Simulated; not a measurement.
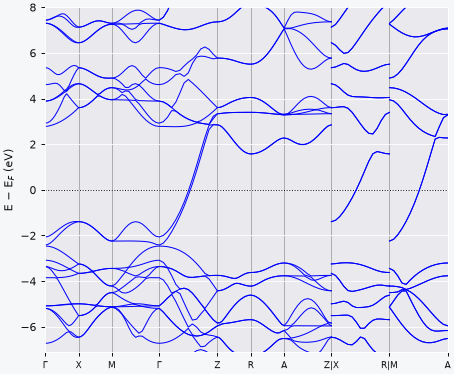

Band structure. Energies are counted from the Fermi level.

### Which Bravais lattice do the labels of the path belong to?

A primitive tetragonal lattice: the path Γ–X–M–Γ–Z–R–A–Z|X–R|M–A runs through the special points of its Brillouin zone.

The input:

```yaml
crystal:
  lattice:
    - [5.007146, 0.0, 0.0]
    - [0.0, 5.007146, 0.0]
    - [0.0, 0.0, 2.876101]
  atoms:
    - { symbol: Ta, position: [0.5, 0.5, 0.0] }
    - { symbol: Ta, position: [0.0, 0.0, 0.5] }
    - { symbol: O, position: [0.785276, 0.785276, 0.0] }
    - { symbol: O, position: [0.214724, 0.214724, 0.0] }
    - { symbol: O, position: [0.285276, 0.714724, 0.5] }
    - { symbol: O, position: [0.714724, 0.285276, 0.5] }
hamiltonian:
  xc: pbesol
  pseudopotentials: { kind: paw }
  hubbard: { sites: [{ species: Ta, l: d, u_eff: 8.0 }] }
kpoints:
  mp_grid: { grid: [6, 6, 9] }
  band_path:
    path:
      - [[0.0, 0.0, 0.0], [0.0, 0.5, 0.0], [0.5, 0.5, 0.0], [0.0, 0.0, 0.0], [0.0, 0.0, 0.5], [0.0, 0.5, 0.5], [0.5, 0.5, 0.5], [0.0, 0.0, 0.5]]
      - [[0.0, 0.5, 0.0], [0.0, 0.5, 0.5]]
      - [[0.5, 0.5, 0.0], [0.5, 0.5, 0.5]]
    npoints: 14
scf:
  occupations: { method: fermi_dirac, width: 0.05 }
  n_extra_bands: 15
output:
  forces: true
  stress: true
  eigenvalues: true
  fatbands: false
  write_density: true
  write_potential: true
  elf: true
  volumetric_format: npy
```

System: TaO2, space group P4_2/mnm (No. 136), 6 atoms in the cell.

Computed with an electronic-structure code: PBEsol, Ta d U = 8 eV, built-in PAW, no spin polarisation, no spin-orbit coupling, 6×6×9 k mesh, 420 eV cutoff, Fermi-Dirac smearing of 0.05 eV.

### Is there a gap at the Fermi level?

A metal: 2 bands cross the Fermi level along this path.

### On which lines of the path do bands cross the Fermi level?

Bands cross the Fermi level on Γ–Z, X–R and M–A, and not on Γ–X, X–M, M–Γ, Z–R, R–A and A–Z.

Spin-orbit coupling is left out, which matters for Ta. The PAW data sets were made with another functional. The cell comes from a database of computed structures, and whether it is the stable form of this composition wasn't checked.

Time and hardware: the PBEsol+U band structure behind this (6 atoms in its input) needed 11 s on 2 threads of Arm Neoverse V1, with a peak memory of 0.61 GiB. Launch command: `dft run input.yaml --threads 2 --pin off --max-ram 5632MiB --backend cpu --events-out ev --progress --plain --runs-dir out`. The host was shared with other jobs. The program was a development build.
